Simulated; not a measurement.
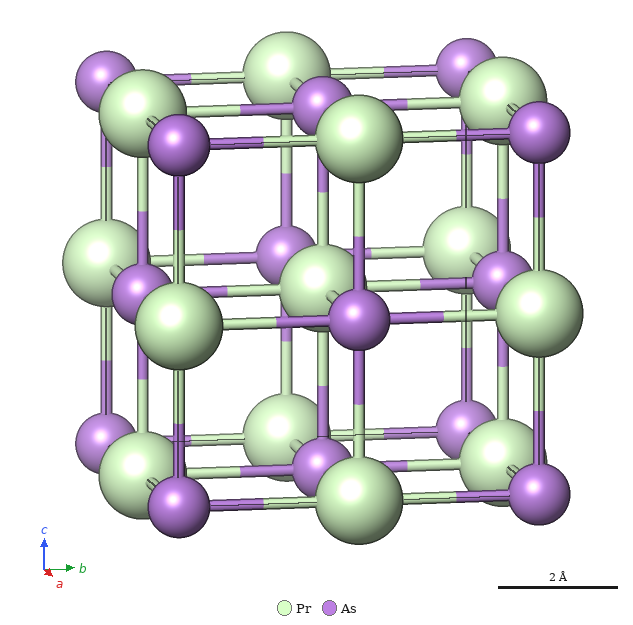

We look at a ball-and-stick model of the crystal slightly off an axis. One conventional unit cell is framed, with atoms on its boundary repeated.

Sticks mark As–Pr up to 3.89 Å (cut-off distances).

Count the atoms and give the formula.

Answer. PrAs. The cell holds 4 Pr, 4 As, counting shared atoms by their share.

Space group?

Answer. Fm-3m (No. 225), with Pr on 4b and As on 4a.

In how many dimensions do the bonds extend?

Answer. The bonds build a three-dimensional framework.

The cell started as a structure listed in the Materials Project. The cell was then strained or its atoms displaced on purpose. It was run through an electronic-structure code as a DFT input.

Timing: the run behind this (2 atoms in its input) took 2.4 min on one thread (processor not recorded). The program was a development build.
